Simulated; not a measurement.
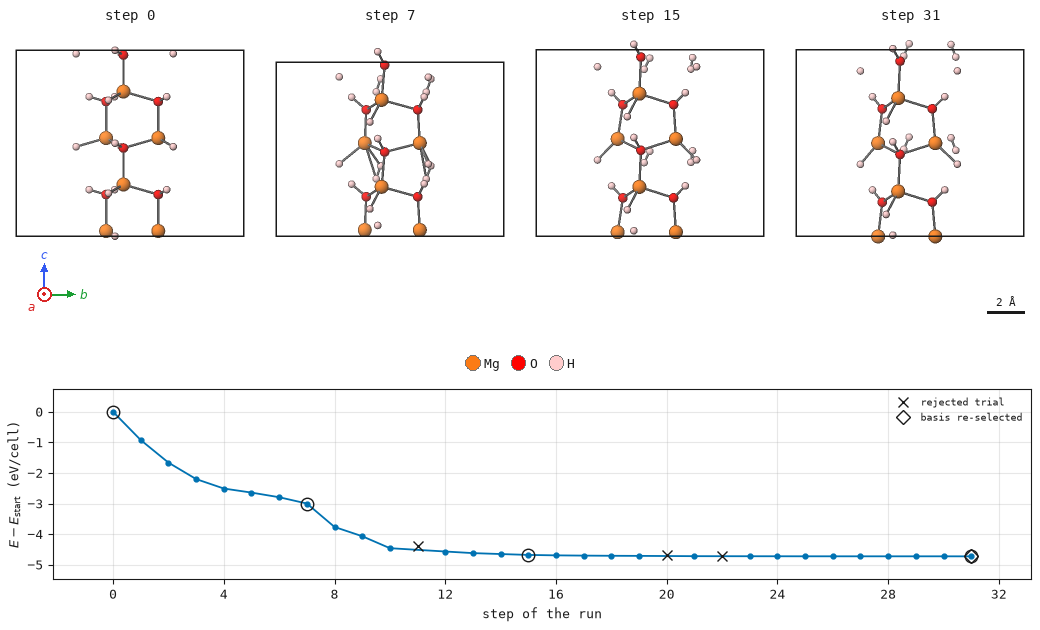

Frames of a relaxation of a wire of composition Mg$_{3}$H$_{10}$O$_{3}$, marked on the history of the run. Style: ball-and-stick. Shown: the 2 repeat of the cell, with the vacuum cut short (origin shifted), along the a axis.

Case: wire along [0 0 1], 6 atoms a period, capped with H.

Computed with DFT PBE, scalar-relativistic, plane waves, PAW.

The input:
```yaml
crystal:
  lattice:
    - [13.5, 0.0, 0.0]
    - [0.0, 14.7, 0.0]
    - [0.0, 0.0, 5.1181270582]
  atoms:
    - { symbol: Mg, position: [0.5613904954, 0.4955574009, 0.0061832458] }
    - { symbol: Mg, position: [0.4386095046, 0.4304565088, 0.5061832458] }
    - { symbol: Mg, position: [0.5613904954, 0.625759185, 0.5061832458] }
    - { symbol: O, position: [0.5613904954, 0.4955574009, 0.3984167542] }
    - { symbol: O, position: [0.4386095046, 0.4304565088, 0.8984167542] }
    - { symbol: O, position: [0.5613904954, 0.625759185, 0.8984167542] }
    - { symbol: H, position: [0.6674139054, 0.4393417071, 0.9131251033] }
    - { symbol: H, position: [0.4386095046, 0.3180251212, 0.4131251033] }
    - { symbol: H, position: [0.3325860946, 0.4866722026, 0.4131251033] }
    - { symbol: H, position: [0.4553670853, 0.6819748788, 0.4131251033] }
    - { symbol: H, position: [0.6674139054, 0.6819748788, 0.4131251033] }
    - { symbol: H, position: [0.6211827673, 0.4638543642, 0.4508972183] }
    - { symbol: H, position: [0.4386095046, 0.3670504356, 0.9508972183] }
    - { symbol: H, position: [0.3788172327, 0.4621595454, 0.9508972183] }
    - { symbol: H, position: [0.5015982234, 0.6574622216, 0.9508972183] }
    - { symbol: H, position: [0.6211827673, 0.6574622216, 0.9508972183] }
basis:
  ecutwfc: 420
kpoints:
  mp_grid: { grid: [1, 1, 7] }
hamiltonian:
  xc: pbe
scf:
  occupations: { method: gaussian, width: 0.05 }
output:
  forces: true
  stress: true
  eigenvalues: true
  populations: true
  write_density: true
  write_potential: true
  elf: true
  volumetric_format: npy
relax:
  adjacent_minimum: "off"
  f_tol: 0.02
  max_steps: 45
  cell: { fix: [a, b, alpha, beta, gamma], stress_tol: 0.03 }
```

Command:
```bash
dft run input.yaml --threads 4 --pin off --max-ram 11264MiB --backend cpu --events-out ev --progress --plain --runs-dir out
```

Describe the path.

After 27 accepted moves (31 points after the start) the energy has fallen by 4.725 eV per cell of the calculation. Largest force component: 1.4 eV/Å at the start, 0.019 eV/Å at the end. The line search rejected the trial steps at points 11, 20, 22 of the run, counted from 0. The SCF was repeated once at an unchanged geometry on a basis and grid sized afresh for the cell, which shifted the energy by 1.1 meV per cell of the calculation at most. The largest move relative to the centre of the atoms is that of H14, 2.46 Å. By element the largest moves are H 2.46 Å, Mg 0.71 Å, O 0.70 Å. Along the periodic axis the drawn cell goes c 10.236 → 10.270 Å (+0.3 %). Among the contacts that change: O5–H14 0.970 → 3.880 Å, O6–H15 0.970 → 3.794 Å, H10–H15 2.473 → 0.755 Å, Mg2–H9 1.720 → 2.680 Å. New near contacts form, among them: H10–H15 (2.47 → 0.75 Å), H9–H14 (2.47 → 0.75 Å). Near contacts open, among them: Mg2–H9 (1.72 → 2.68 Å), Mg3–H10 (1.72 → 2.64 Å), O5–H14 (0.97 → 3.88 Å), O6–H15 (0.97 → 3.79 Å). Bond angles that change, for instance: O4–Mg1–H7 106.1° → 139.1°, O6–Mg3–H11 106.1° → 138.3°, Mg2–O5–H13 106.1° → 126.2°. Energy changes below include the shifts from bases selected anew. From step 0 to 7: H atoms move most (0.77 Å), energy −2.998 eV per cell of the calculation. From step 7 to 15: H atoms move most (0.98 Å), energy −1.681 eV per cell of the calculation. From step 15 to 31: H14 moves most (0.81 Å), energy −46.7 meV per cell of the calculation.

Timing: a run of the PBE cell relaxation behind this (16 atoms in its input) took 2.8 min of wall time on 4 threads of Intel Xeon Platinum 8488C (Sapphire Rapids), with a peak memory of 1.3 GiB. The host was shared, so the time is rough. The program was a development build.
